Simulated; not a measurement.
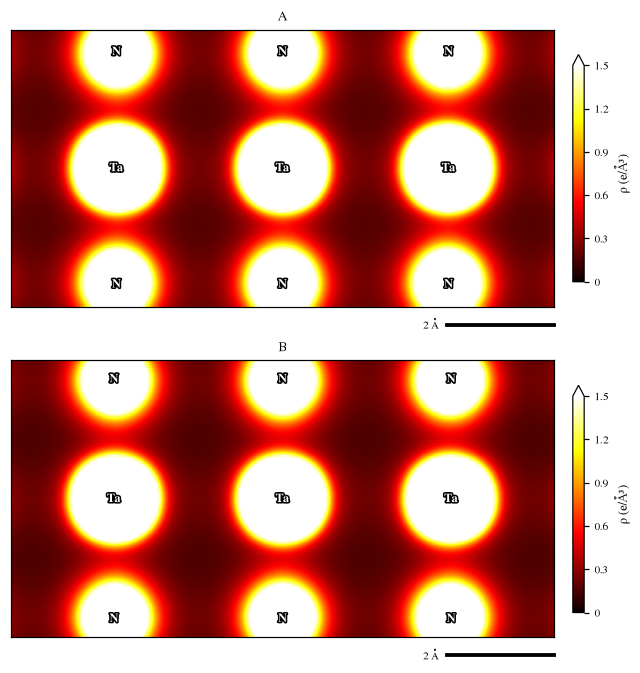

TaN. The valence electron density of two cells that differ in size and shape, on the (101̄) plane of each (indices in the axes of the calculation cell), at one length scale and on one colour scale; one has 10.4 and the other 11.0 Å³ an atom.

Space group I4/mmm; a cell that goes back to a database of computed crystals (as listed there, or changed since), not necessarily the ambient phase.

Method: Kohn-Sham DFT of a periodic cell, PBE, built-in PAW.

Core electrons are frozen (PAW), and the valence fields are smoothed inside the atomic spheres.

### Which is the denser cell? Describe the effect of the change.

Panel A is the smaller cell, by 6 % in volume. From the larger cell to the smaller, one Ta–N contact goes from 2.23 to 2.17 Å, and the density at its midpoint from 0.5 to 0.58 e/Å³; the pressure goes from −7 to 13 GPa.

Cost: of two timed runs behind this (PBE band structure; inputs of 2 atoms), the shorter needed 1.3 s of wall time and the longer 1.6 s, on 2 threads of Arm Neoverse V2. The hosts were shared, and the program was a development build.
